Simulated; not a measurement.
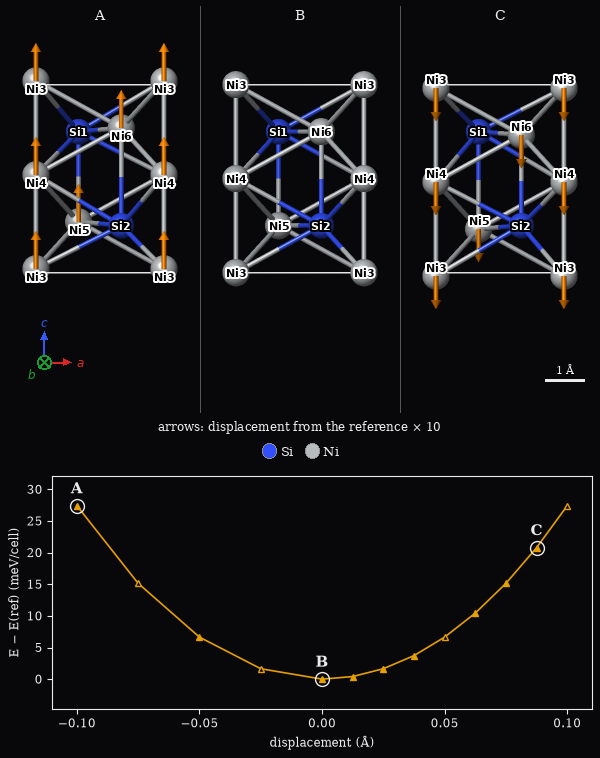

A crystal of SiNi$_{2}$ (P6_3/mmc): the whole Ni sublattice is shifted rigidly, towards the nearest copy of atom 4 (Ni) at 2.458 Å, all else fixed. The lettered frames are marked on the plot. Hollow markers are points alike by symmetry, not computed again. The picture is a ball-and-stick view of the cell of the calculation, seen along the b axis. Orange arrows: displacements from the reference.

Theory: DFT PBEsol, scalar-relativistic, plane waves, PAW. Set-up: plane-wave cutoff 420 eV; k-point mesh 12 × 12 × 10; occupations gaussian; smearing width 0.15 eV; no spin polarisation. Energies (free energies at the smearing named) are counted from the relaxed crystal.

Describe the profile.

Of the computed points the lowest is at the displacement 0.00 Å, 0.0 meV/cell. At the ends of the scan the energy is 27.4 meV/cell (−0.10 Å) and 27.4 meV/cell (0.10 Å). A fit over the points gives a curvature at zero of about 5.3 eV/Å² per cell. The well is symmetric. The distortion takes the space group from P6_3/mmc to P6_3mc.

The computed points:

```csv
displacement (Å),E − E(ref) (meV/cell)
−0.1000,27.4
−0.0750,15.1
−0.0500,6.6
−0.0250,1.6
0.0000,0.0
0.0125,0.4
0.0250,1.6
0.0375,3.7
0.0500,6.6
0.0625,10.4
0.0750,15.1
0.0875,20.8
0.1000,27.4
```

Points that are alike by symmetry were computed once.

Time and hardware: 9 of the runs behind this (PBEsol single point; inputs of 6 atoms) needed 23 to 40 s of wall time each (median 26 s), on one thread of Arm Neoverse V2. Launch command: `dft run input.yaml --threads 1 --pin off --max-ram 2560MiB --backend cpu --events-out ev --progress --plain --runs-dir out`. The hosts were shared, and the program was a development build.
